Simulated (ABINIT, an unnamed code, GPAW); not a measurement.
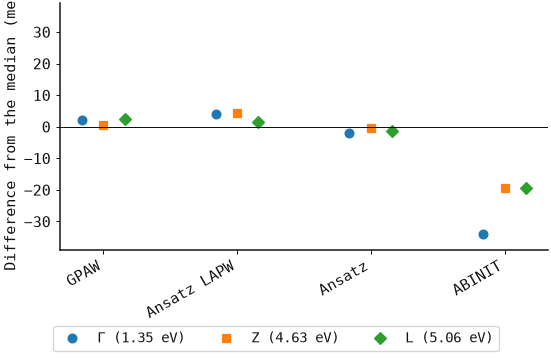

Direct gap at each named k point, for corundum-type In2O3, space group R-3c (No. 167), 10 atoms in the primitive cell; a = 5.487 Å, c = 14.510 Å (hexagonal axes). Four runs by three programs used PBE (no spin polarisation, no spin-orbit coupling) on the same cell and 6×6×6 k mesh. The plot shows each result less the median of the plane-wave and all-electron runs, which the legend gives. In reduced coordinates of the cell that was run, Z is (0.5, 0.5, 0.5) and L is (0.5, 0, 0). The cell is at 8 GPa in the unnamed code.

### What spread should one expect between these programs?

The plane-wave and all-electron programs (unnamed code, ABINIT, GPAW and unnamed-code LAPW) agree within 39 meV at these points.

```csv
program,kind,valence electrons,Γ (eV),Z (eV),L (eV)
GPAW,plane waves,88,1.348,4.633,5.064
unnamed-code LAPW,all-electron,–,1.350,4.637,5.063
unnamed code,plane waves,88,1.344,4.632,5.060
ABINIT,plane waves,88,1.312,4.613,5.042
```

Settings. GPAW PAW data sets (gpaw-data 1.2.1), 800 eV cutoff, Fermi-Dirac smearing of 0.05 eV (GPAW). all-electron LAPW, Fermi-Dirac smearing of 0.05 eV (unnamed code). Unnamed-code PAW, 420 eV cutoff, Fermi-Dirac smearing of 0.05 eV (unnamed code). JTH PAW PBE v2.0, 626 eV cutoff, Fermi-Dirac smearing of 0.05 eV (ABINIT).

LDA, GGA and most meta-GGA functionals understate gaps. The usual form of In2O3 is bixbyite.

Wall times with 10 atoms in the input: PBE single point in the unnamed code (2 runs), 5.1 to 29 s each on 4 to 8 threads. The times give a sense of scale. The hosts were shared, and the unnamed code was a development build.
